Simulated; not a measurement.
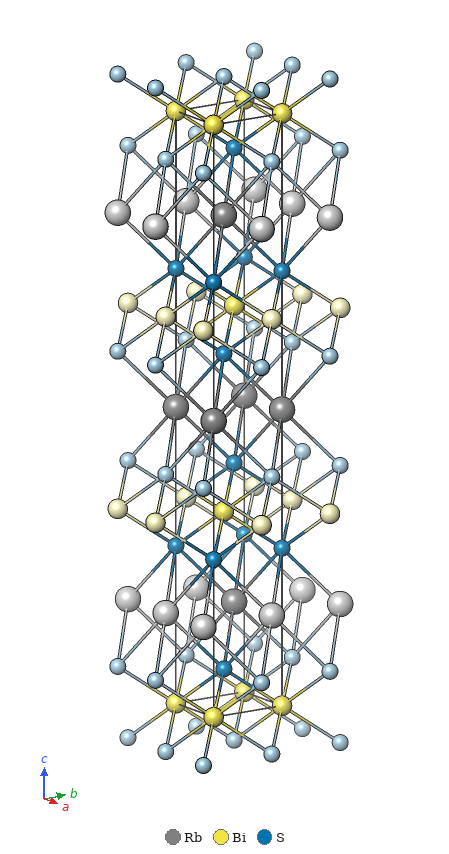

Figure: ball-and-stick view slightly off an axis. The lines enclose the conventional unit cell; boundary atoms appear with their images. Neighbours across the faces are drawn wherever a bond reaches them, in fainter colours.

RbBiS2, α-NaFeO₂ type, space group R-3m (No. 166), a = 4.160 Å, b = 4.160 Å, c = 23.130 Å, α = 90.00°, β = 90.00°, γ = 120.00°. Starting structure: a structure listed in the Materials Project. Earlier steps of the study may have refined or changed the cell and positions. It was the input of a calculation with the program.

This one geometry was computed with an electronic-structure code (DFT, plane waves, PAW) at four levels of theory: PBE, LDA, PBE with spin-orbit coupling and r2SCAN. It was relaxed beforehand with r2SCAN.

**Which level gives the highest pressure at this volume, and what does that say about its equilibrium volume?**

Highest: PBE (0.9 GPa) and PBE with spin-orbit coupling (1.2 GPa), which points to the largest equilibrium volume. Lowest, with the smallest volume: LDA (-2.7 GPa). Levels within 0.5 GPa of each other can't be told apart.

**How does the band gap change with the level of theory?**

PBE with spin-orbit coupling: a gap of 0.93 eV, indirect; LDA: a gap of 1.23 eV, indirect; PBE: a gap of 1.38 eV, indirect; r2SCAN: a gap of 1.68 eV, indirect.

**Collect the results in a table.**

| level | cutoff (eV) | k-mesh of the run's cell | gap (eV) | pressure (GPa) |
| --- | --- | --- | --- | --- |
| PBE | 420 | 8×8×8 | 1.38 | 0.9 |
| LDA | 420 | 8×8×8 | 1.23 | -2.7 |
| PBE with spin-orbit coupling | 420 | 8×8×8 | 0.93 | 1.2 |
| r2SCAN | 500 | 8×8×8 | 1.68 | 0.0 |

Gaps are taken on the k-mesh, the band path or extra points of each run.

Time and hardware: 4 timed runs behind this (inputs of 4 atoms) took 11 to 87 s of wall time each, on 2 threads of Arm Neoverse N1. For example: LDA single point, 11 s; PBE band structure, 15 s; r2SCAN single point, 30 s. Launch command: `dft run input.yaml --threads 2 --pin off --max-ram 2211MiB --backend cpu --events-out ev --progress --plain --runs-dir out`. This isn't a like-for-like benchmark. The hosts were shared, so the times are rough. The program was a development build.
